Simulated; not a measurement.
**CdSn$_{15}$S$_{32}$ (cell with a defect): density, localisation and related maps**

```
CELL_PARAMETERS angstrom
-9.25781 -3.20700 -6.82768
-1.85156 9.62100 6.82768
9.25781 3.20700 -6.82768
ATOMIC_POSITIONS crystal
Cd 0.75000 0.12500 0.37500
Sn 0.50031 0.50040 0.00040
Sn 0.75000 0.87592 0.12592
Sn 0.50103 0.00010 0.50063
Sn 0.99969 0.00009 0.00009
Sn 0.75000 0.37408 0.62408
Sn 0.25000 0.37469 0.12469
Sn 0.50103 0.75040 0.25092
Sn 0.50031 0.24991 0.74991
Sn 0.99897 0.24990 0.24937
Sn 0.75000 0.62500 0.87500
Sn 0.25000 0.62500 0.37500
Sn 0.25000 0.12500 0.87500
Sn 0.99897 0.49960 0.49908
Sn 0.25000 0.87531 0.62531
Sn 0.99969 0.74960 0.74960
S 0.72671 0.34053 0.39515
S 0.47449 0.70702 0.01600
S 0.72671 0.08156 0.13618
S 0.47449 0.20850 0.51747
S 0.97539 0.20847 0.01554
S 0.72438 0.58336 0.64152
S 0.22555 0.58324 0.14178
S 0.46988 0.95272 0.26716
S 0.47518 0.45821 0.76698
S 0.97553 0.45982 0.26570
S 0.72438 0.83286 0.89102
S 0.22555 0.83377 0.39231
S 0.22512 0.33310 0.89135
S 0.97539 0.70986 0.51692
S 0.22512 0.08377 0.64202
S 0.97497 0.95819 0.76679
S 0.27488 0.16623 0.10798
S 0.02551 0.54298 0.73400
S 0.27488 0.91690 0.85865
S 0.02551 0.04150 0.23253
S 0.52461 0.04153 0.73446
S 0.27445 0.41623 0.35769
S 0.77562 0.41714 0.85898
S 0.02482 0.79179 0.98302
S 0.03012 0.29728 0.48284
S 0.52503 0.29181 0.98321
S 0.27445 0.66676 0.60822
S 0.77562 0.66664 0.10848
S 0.77329 0.16844 0.61382
S 0.52461 0.54014 0.23308
S 0.77329 0.90947 0.35485
S 0.52447 0.79018 0.48430
```

Method: DFT PBE, scalar-relativistic, plane waves, PAW.

The density is the valence pseudo-density of a PAW calculation; it isn't the true density close to the nuclei.

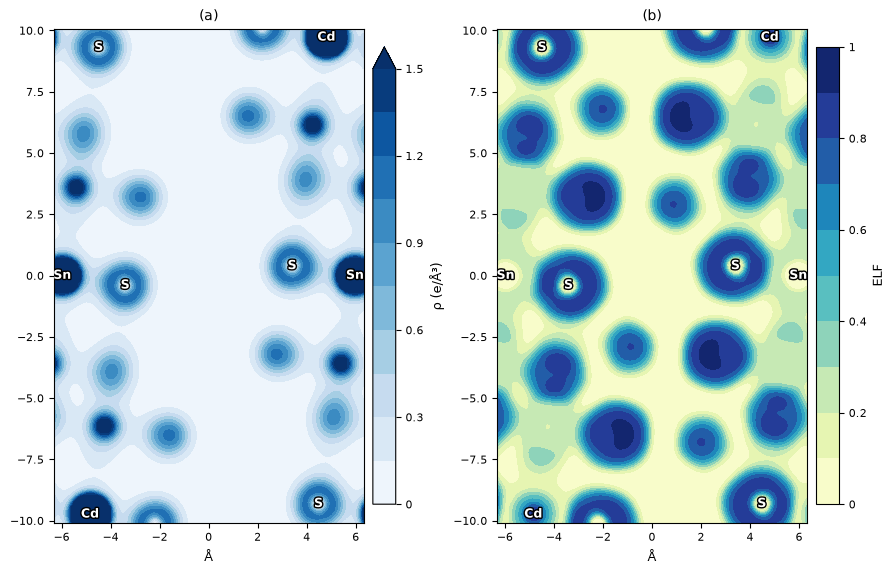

Figure 1. (a) valence charge density (pseudo); (b) electron localisation function on the (101) plane of the calculation cell.

Question: Interpret the plot.

Answer: Atoms in the plane: Cd, Sn and S. Atoms just off the plane (Sn, 0.7 Å away and S, 0.6 Å away) can leave unmarked features too. Sn–S (2.60 Å): ρ is about 0.43 e/Å³ halfway; the ELF peaks at about 0.85 in the valence shell of S, 0.8 Å from its nucleus, and is about 0.55 at the midpoint. Between the atoms the lowest density in this plane is 0.003 e/Å³. The ELF also peaks beside S, away from the bonds: lone-pair regions. The features right at Cd lie inside the PAW spheres, where the map follows smoothed inner orbitals and isn't to be read closely.

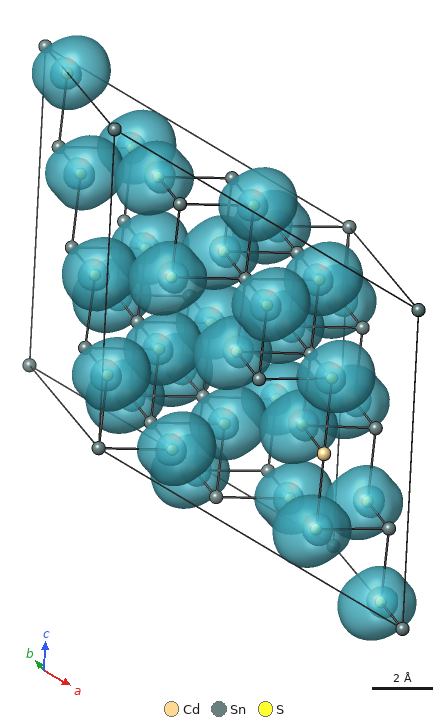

Figure 2. Isosurface of the electron localisation function at 0.7 (cyan), seen slightly off an axis. Core shells and regions of very low density are left out. Sticks mark near contacts.

Question: What do the ELF domains correspond to?

Answer: At this value the surface marks out 32 regions wrapped around S (the valence shell of each), counted in one cell of 48 atoms. Any copies at cell faces, edges or corners count once.


Sn–S (2.57 Å): the ELF peaks at about 0.85 in the valence shell of S, 0.9 Å from its nucleus, and is about 0.55 at the midpoint. Cd–S (2.66 Å): the ELF peaks at about 0.85 in the valence shell of S, 0.8 Å from its nucleus, and drops to about 0.15 between the two atoms.

Question: Metal or insulator at this level of theory?

Answer: It has no gap at the Fermi level in this calculation.

Run time: the PBE relaxation behind this (48 atoms in its input) took 4.5 min of wall time on 4 threads of Arm Neoverse V2, with a peak memory of 6.1 GiB. Launch command: `dft run input.yaml --threads 4 --pin off --max-ram 10240MiB --backend cpu --events-out ev --progress --plain --runs-dir out`. The host was shared, so the time is rough. The program was a development build.
